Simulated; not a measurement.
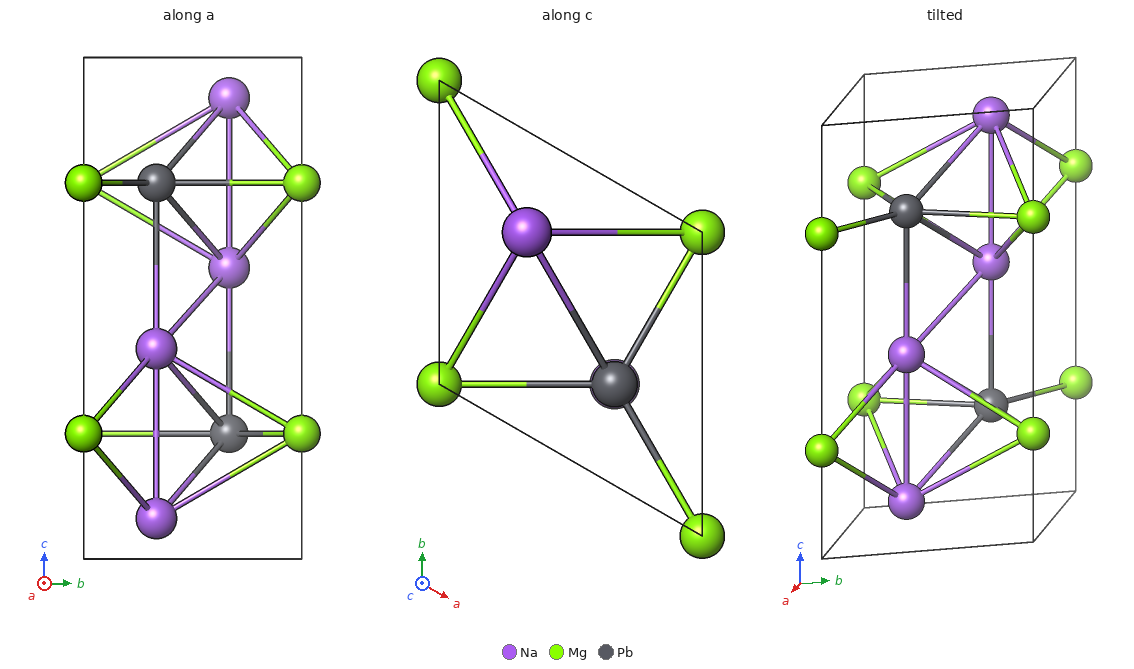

Shown here is a ball-and-stick view of the crystal, taken along the a axis, along the c axis and slightly off an axis. The conventional unit cell is drawn as a box.

Size of the cell: a = 5.110 Å, b = 5.110 Å, c = 10.171 Å, α = 90.00°, β = 90.00°, γ = 120.00°.

> Find the formula by counting the atoms in the cell.

Na2MgPb. The cell holds 4 Na, 2 Mg, 2 Pb, counting shared atoms by their share.

> What is the Hermann-Mauguin symbol of the space group?

P6_3/mmc (No. 194), with Na on 4f, Mg on 2b and Pb on 2c.

> What is the topology of the bonding, in broad terms?

The bonds build a three-dimensional framework.

The starting point was a measured structure from the Crystallography Open Database. Earlier steps of the study may have refined or changed the cell and positions. It was run through an electronic-structure code as a DFT input.

Time and hardware: the PBE single point behind this (8 atoms in its input) needed 27 s (wall time) on one thread (processor not recorded). The program was a development build.
